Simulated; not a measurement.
Consider Cu.

Input

```
crystal:
  lattice:
    - [0.0939584367, 1.8556791239, 1.8556791239]
    - [1.8556791239, 0.0939584367, 1.8556791239]
    - [1.8556791239, 1.8556791239, 0.0939584367]
  atoms:
    - { symbol: Cu, position: [0.0, 0.0, 0.0] }
basis:
  ecutwfc: 420
kpoints:
  mp_grid: { grid: [24, 24, 24] }
hamiltonian:
  xc: pbe
scf:
  occupations: { method: gaussian, width: 0.15 }
output:
  forces: true
  stress: true
  eigenvalues: true
  write_density: true
  write_potential: true
  elf: true
  volumetric_format: npy
```

Launched as:

```sh
dft run input.yaml --threads 1 --pin off --max-ram 2560MiB --backend cpu --events-out ev --progress --plain --runs-dir out
```

Below, planes, directions and counts refer to the conventional cell (a = 2.49 Å, b = 2.49 Å, c = 6.59 Å, α = 90.00°, β = 90.00°, γ = 120.00°).

Space group R-3m; computed pressure about 3 GPa in this cell; computed without spin polarisation.

Theory: DFT PBE, scalar-relativistic, plane waves, PAW.

Predict the valence pseudo-density and electron localisation function between the atoms.

Answer. Cu–Cu (2.49 Å): ρ is about 0.29 e/Å³ halfway; the ELF is about 0.20 at the midpoint (no localised pair shows between them).

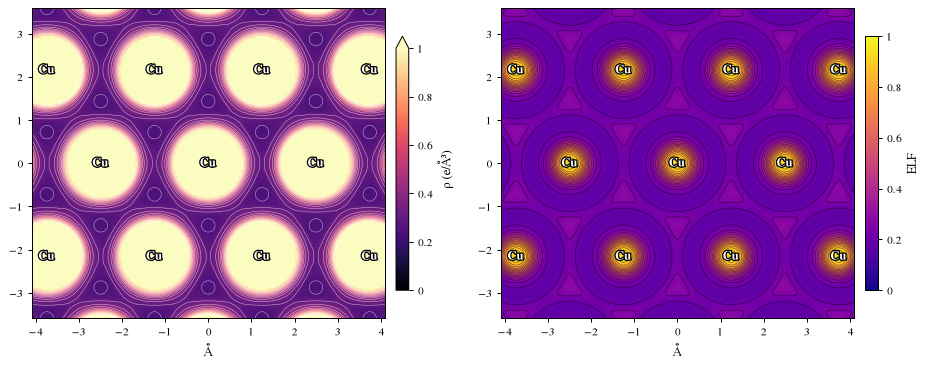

Computed valence pseudo-density and electron localisation function on the (001) plane of the conventional cell, in this order. 

In a PAW calculation such maps are meaningful between the atoms, not at the nuclei.

Run time: a run of the PBE single point behind this took 24 s of wall time on one thread of Intel Xeon Platinum 8259CL (Skylake/Cascade Lake), with a peak memory of 0.54 GiB. The host was shared, and the program was a development build.
